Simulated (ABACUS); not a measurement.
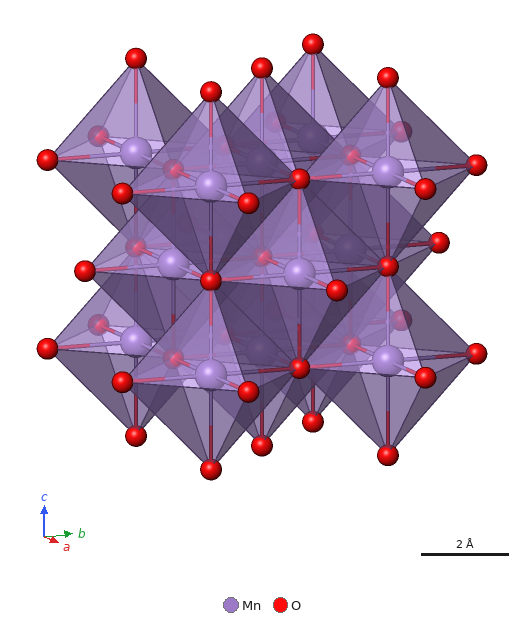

Fig. 1: The input geometry (polyhedral view of the cell 4 times as large as that of the calculation, set on its symmetry axes, seen slightly off an axis; polyhedra are completed across the faces of the cell).

**MnO: geometry relaxation (part 1 of 3)**

The run: geometry relaxation of MnO (2 atoms in the cell). Method and program: Kohn-Sham DFT of a periodic cell, PBEsol, unnamed-code NC PBE, spin-polarised (ABACUS 3.10.1).

The structure derives from a Materials Project entry.

**The program's output**
```
ABACUS v3.10.1

               Atomic-orbital Based Ab-initio Computation at UStc

 ------------------------------------------------------------------------------------

 READING GENERAL INFORMATION
                           global_out_dir = OUT.MnO/
                           global_in_card = INPUT
                               pseudo_dir = ./
                              orbital_dir =
                                    DSIZE = 4
                                    GSIZE = 1

 READING UNITCELL INFORMATION
                                    ntype = 2
                  lattice constant (Bohr) = 1.88973
              lattice constant (Angstrom) = 1

 READING ATOM TYPE 1
                               atom label = Mn
                      L=0, number of zeta = 1
                      L=1, number of zeta = 1
                      L=2, number of zeta = 1
             number of atom for this type = 1
               magnetization of element 1 = 4

 READING ATOM TYPE 2
                               atom label = O
                      L=0, number of zeta = 1
                      L=1, number of zeta = 1
                      L=2, number of zeta = 1
             number of atom for this type = 1
               magnetization of element 2 = 0

                        TOTAL ATOM NUMBER = 2
DIRECT COORDINATES
    atom                   x                   y                   z     mag                  vx                  vy                  vz
taud_Mn1            0.0000000000        0.0000000000        0.0000000000  4.0000        0.0000000000        0.0000000000        0.0000000000
taud_O1            0.5000000000        0.5000000000        0.5000000000  0.0000        0.0000000000        0.0000000000        0.0000000000

                          Volume (Bohr^3) = 148.449
                             Volume (A^3) = 21.9978

 Lattice vectors: (Cartesian coordinate: in unit of a_0)
             +3.14508                  +0                  +0
             +1.57254            +2.72372                  +0
             +1.57254           +0.907907            +2.56795
 Reciprocal vectors: (Cartesian coordinate: in unit of 2 pi/a_0)
            +0.317957           -0.183572           -0.129805
                   -0           +0.367145           -0.129805
                   +0                  -0           +0.389416
 The esolver type has been set to : ksdft_pw

                PAO radial cut off (Bohr) = 10

 Read in pseudopotential file is Mn.upf
                     pseudopotential type = NC
          exchange-correlation functional = PBE
                 nonlocal core correction = 1
                        valence electrons = 15
                                     lmax = 2
                           number of zeta = 4
                     number of projectors = 6
                           L of projector = 0
                           L of projector = 0
                           L of projector = 1
                           L of projector = 1
                           L of projector = 2
                           L of projector = 2
 XC functional updated to : pbesol
          exchange-correlation functional = PBESOL
                PAO radial cut off (Bohr) = 10

 Read in pseudopotential file is O.upf
                     pseudopotential type = NC
          exchange-correlation functional = PBE
                 nonlocal core correction = 1
                        valence electrons = 6
                                     lmax = 2
                           number of zeta = 2
                     number of projectors = 5
                           L of projector = 0
                           L of projector = 0
                           L of projector = 1
                           L of projector = 1
                           L of projector = 2
 XC functional updated to : pbesol
          exchange-correlation functional = PBESOL
     initial pseudo atomic orbital number = 14
 The readin total magnetization is 4

 SETUP THE ELECTRONS NUMBER
            electron number of element Mn = 15
      total electron number of element Mn = 15
             electron number of element O = 6
       total electron number of element O = 6
            AUTOSET number of electrons:  = 21
                           occupied bands = 11
                                   NBANDS = 17
                                   NLOCAL = 18

%%%%%%%%%%%%%%%%%%%%%%%%%%%%%%%%%%%%%%%%%%%%%%%%%%%%%%%%%%%%%%%%%%%%%%%%%%%%%%%%%%%%%%%%%%%%%%%%%%%%%%%%%%
 Warning: the number of valence electrons in pseudopotential > 7 for Mn: [Ar] 3d5 4s2
 Pseudopotentials with additional electrons can yield (more) accurate outcomes, but may be less efficient.
 If you're confident that your chosen pseudopotential is appropriate, you can safely ignore this warning.
%%%%%%%%%%%%%%%%%%%%%%%%%%%%%%%%%%%%%%%%%%%%%%%%%%%%%%%%%%%%%%%%%%%%%%%%%%%%%%%%%%%%%%%%%%%%%%%%%%%%%%%%%%

 SETUP THE PLANE WAVE BASIS
 energy cutoff for charge/potential (unit:Ry) = 388
            fft grid for charge/potential = [ 40, 40, 40 ]
                        fft grid division = [ 1, 1, 1 ]
        big fft grid for charge/potential = [ 40, 40, 40 ]
                                     nbxx = 64000
                                     nrxx = 64000

 SETUP PLANE WAVES FOR CHARGE/POTENTIAL
                    number of plane waves = 19195
                         number of sticks = 955

 PARALLEL PW FOR CHARGE/POTENTIAL
     PROC   COLUMNS(POT)             PW
        1            955          19195
 --------------- sum -------------------
        1            955          19195
                            number of |g| = 234
                                  max |g| = 34.9794
                                  min |g| = 0

----------- Double Check Mixing Parameters Begin ------------
mixing_type: broyden
mixing_beta: 0.4
mixing_gg0: 1
mixing_gg0_min: 0.1
mixing_beta_mag: 1.6
mixing_gg0_mag: 0
mixing_ndim: 8
----------- Double Check Mixing Parameters End ------------

 LATTICE VECTORS: (CARTESIAN COORDINATE: IN UNIT OF A0)
             +3.14508                  +0                  +0
             +1.57254            +2.72372                  +0
             +1.57254           +0.907907            +2.56795
                       right hand lattice = 1
                                   NORM_A = 3.14508
                                   NORM_B = 3.14508
                                   NORM_C = 3.14508
                           ALPHA (DEGREE) = 60
                           BETA  (DEGREE) = 60
                           GAMMA (DEGREE) = 60

 The lattice vectors have been changed (STRU_SIMPLE.cif)

(for optimal symmetric configuration:)
                             BRAVAIS TYPE = 3
                     BRAVAIS LATTICE NAME = 03. Cubic F (face-centered)
                                    ibrav = 3
                                    IBRAV = 3
                                  BRAVAIS = FACE CENTERED CUBIC
                       LATTICE CONSTANT A = 4.44782
Original cell was already a primitive cell.
                        ROTATION MATRICES = 48
              PURE POINT GROUP OPERATIONS = 48
                   SPACE GROUP OPERATIONS = 48
                              POINT GROUP = O_h
               POINT GROUP IN SPACE GROUP = O_h

 SETUP K-POINTS
                                    nspin = 2
                   Input type of k points = Monkhorst-Pack(Gamma)
                                   nkstot = 512
                       right hand lattice = 1
(for reciprocal lattice: )
                             BRAVAIS TYPE = 2
                     BRAVAIS LATTICE NAME = 02. Cubic I (body-centered)
                                    ibrav = 2
                       right hand lattice = 1
(for k-lattice: )
                             BRAVAIS TYPE = 2
                     BRAVAIS LATTICE NAME = 02. Cubic I (body-centered)
                                    ibrav = 2
                       right hand lattice = 1
                        ROTATION MATRICES = 48
                               nkstot_ibz = 29
K-POINTS REDUCTION ACCORDING TO SYMMETRY
     IBZ    DIRECT_X    DIRECT_Y    DIRECT_Z  WEIGHT  ibz2bz
       1  0.00000000  0.00000000  0.00000000  0.0020       0
       2  0.12500000  0.12500000  0.12500000  0.0156       1
       3  0.25000000  0.25000000  0.25000000  0.0156       2
       4  0.37500000  0.37500000  0.37500000  0.0156       3
       5  0.50000000  0.50000000  0.50000000  0.0078       4
       6  0.12500000  0.12500000  0.00000000  0.0117       9
       7  0.25000000  0.25000000  0.12500000  0.0469      10
       8  0.37500000  0.37500000  0.25000000  0.0469      11
       9  0.50000000  0.50000000  0.37500000  0.0469      12
      10  0.50000000  0.37500000  0.37500000  0.0469      13
      11  0.37500000  0.25000000  0.25000000  0.0469      14
      12  0.12500000  0.12500000  0.25000000  0.0234      15
      13  0.25000000  0.25000000  0.00000000  0.0117      18
      14  0.37500000  0.37500000  0.12500000  0.0469      19
      15  0.50000000  0.50000000  0.25000000  0.0469      20
      16 -0.37500000  0.37500000  0.37500000  0.0469      21
      17  0.50000000  0.25000000  0.25000000  0.0234      22
      18  0.37500000  0.37500000  0.00000000  0.0117      27
      19  0.50000000  0.50000000  0.12500000  0.0469      28
      20 -0.25000000  0.37500000  0.37500000  0.0234      29
      21  0.50000000  0.50000000  0.00000000  0.0059      36
      22  0.37500000  0.25000000  0.12500000  0.0469      83
      23  0.50000000  0.37500000  0.25000000  0.0938      84
      24  0.50000000  0.37500000 -0.37500000  0.0469      85
      25  0.50000000  0.37500000  0.12500000  0.0469      92
      26  0.50000000  0.37500000 -0.25000000  0.0938      93
      27 -0.37500000  0.37500000  0.25000000  0.0469      94
      28 -0.12500000  0.50000000  0.37500000  0.0234     101
      29  0.50000000  0.25000000 -0.25000000  0.0117     166

                               nkstot now = 29
[... K-POINTS DIRECT COORDINATES: 29 rows ...]

           k-point number in this process = 8
       minimum distributed K point number = 7
[... stars of the k points ...]
                             nks(nspin=2) = 16
                          nkstot(nspin=2) = 58

[... K-POINTS CARTESIAN COORDINATES: 16 rows ...]

[... K-POINTS DIRECT COORDINATES: 16 rows ...]

 SETUP PLANE WAVES FOR WAVE FUNCTIONS
     energy cutoff for wavefunc (unit:Ry) = 97
              fft grid for wave functions = [ 40, 40, 40 ]
                    number of plane waves = 2891
                         number of sticks = 265

 PARALLEL PW FOR WAVE FUNCTIONS
     PROC   COLUMNS(POT)             PW
        1            265           2891
 --------------- sum -------------------
        1            265           2891

 SETUP NONLOCAL PSEUDOPOTENTIALS IN PLANE WAVE BASIS
 Mn non-local projectors:
 projector 1 L=0
 projector 2 L=0
 projector 3 L=1
 projector 4 L=1
 projector 5 L=2
 projector 6 L=2
 O non-local projectors:
 projector 1 L=0
 projector 2 L=0
 projector 3 L=1
 projector 4 L=1
 projector 5 L=2
      TOTAL NUMBER OF NONLOCAL PROJECTORS = 31

 Init Non-Local PseudoPotential table :
 Init Non-Local-Pseudopotential done.

                                     npwx = 2421

 Make real space PAO into reciprocal space.
       max mesh points in Pseudopotential = 1001
     dq(describe PAO in reciprocal space) = 0.01
                                    max q = 1977

 number of pseudo atomic orbitals for Mn is 4
WARNING: norm of atomic wavefunction # 4 of atomic type Mn is 0.999871, renormalized

 number of pseudo atomic orbitals for O is 2

 -------------------------------------------
 STEP OF RELAXATION : 1
 -------------------------------------------
                                 init_chg = atomic

 PW ALGORITHM --------------- ION=   1  ELEC=   1--------------------------------
          total magnetism (Bohr mag/cell) = 4.62512
       absolute magnetism (Bohr mag/cell) = 4.62513
                        nelec for spin up = 12.8126
                      nelec for spin down = 8.18744

 Density error is 0.239965400668
                          Error Threshold = 0.01
----------------------------------------------------------
     Energy           Rydberg                 eV
----------------------------------------------------------
 E_KohnSham     -258.5430348869      -3517.6584526745
 E_Harris       -257.6970936700      -3506.1488319518
 E_Fermi        0.9312800722         12.6707154156
----------------------------------------------------------

 PW ALGORITHM --------------- ION=   1  ELEC=   2--------------------------------
          total magnetism (Bohr mag/cell) = 4.80150577175
       absolute magnetism (Bohr mag/cell) = 4.80171921449
                        nelec for spin up = 12.9007528859
                      nelec for spin down = 8.09924711412

 Density error is 0.0336937220469
                          Error Threshold = 0.00114269238413
----------------------------------------------------------
     Energy           Rydberg                 eV
----------------------------------------------------------
 E_KohnSham     -258.5984973170      -3518.4130577488
 E_Harris       -257.4116922769      -3502.2657467888
 E_Fermi        0.9477553992         12.8948737391
----------------------------------------------------------

 PW ALGORITHM --------------- ION=   1  ELEC=   3--------------------------------
          total magnetism (Bohr mag/cell) = 4.72065913461
       absolute magnetism (Bohr mag/cell) = 4.72069326271
                        nelec for spin up = 12.8603295673
                      nelec for spin down = 8.13967043269

 Density error is 0.00434837946393
                          Error Threshold = 0.000160446295462
----------------------------------------------------------
     Energy           Rydberg                 eV
----------------------------------------------------------
 E_KohnSham     -258.6021147677      -3518.4622756907
 E_Harris       -258.3590878363      -3515.1557246567
 E_Fermi        0.9581211467         13.0359069694
----------------------------------------------------------

 PW ALGORITHM --------------- ION=   1  ELEC=   4--------------------------------
          total magnetism (Bohr mag/cell) = 4.70946898272
       absolute magnetism (Bohr mag/cell) = 4.70950563591
                        nelec for spin up = 12.8547344914
                      nelec for spin down = 8.14526550864

 Density error is 0.00125496740368
                          Error Threshold = 2.07065688759e-05
----------------------------------------------------------
     Energy           Rydberg                 eV
----------------------------------------------------------
 E_KohnSham     -258.6023276906      -3518.4651726556
 E_Harris       -258.6524700188      -3519.1473940296
 E_Fermi        0.9656578520         13.1384491054
----------------------------------------------------------
```
